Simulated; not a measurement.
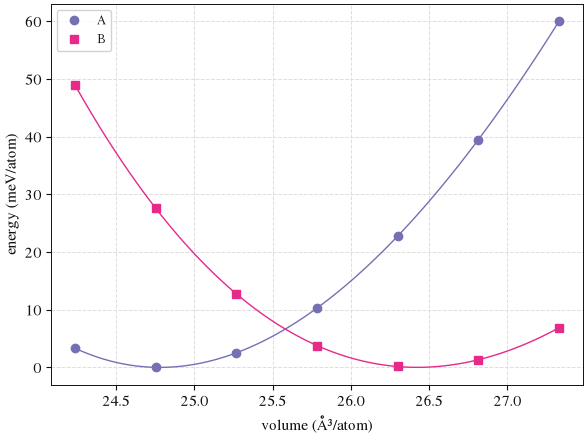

The figure compares two calculations of the energy against volume, each curve from its own zero. The first is for ZrSe₂, space group P-3m1 (No. 164).

The cell holds 3 atoms.

Calculation: plane-wave DFT, no spin polarisation; energies at scaled volumes of the given cell, shape and fractions fixed, counted from the fit's minimum, third-order Birch-Murnaghan fit. Level: PBE.

```csv
setting,value
k mesh,8×8×5
occupations,Fermi–Dirac
smearing width,0.05 eV
potentials,built-in PAW
wave cutoff,420 eV
density cutoff,1680 eV
```

In the second, the level changes from PBE to LDA.

Which of A and B is the second calculation, and what did the change do?

Answer. A. The equilibrium volume falls from 26.42 to 24.78 Å³/atom (−6.2 %) and the bulk modulus rises from 74.9 to 86.6 GPa (+16 %). As usual, the local density approximation binds more tightly than this gradient-corrected functional.

For both, limits of the calculation: the atomic fractions, and in a volume scan the shape, are frozen while scaling, which makes layered, chain and framework solids too stiff.

V0 and the bulk modulus come from third-order Birch–Murnaghan fits.

Wall times with 3 atoms in the input: PBE single point (7 runs), 2.8 to 4.1 s each; LDA single point (7 runs), 2.6 to 4.2 s each; PBE equation of state, 22 s; LDA equation of state, 24 s. They ran on one thread of Intel Xeon at 2.3 GHz. The times give a sense of scale, and aren't a controlled comparison. The hosts were shared with other jobs. The program was a development build.
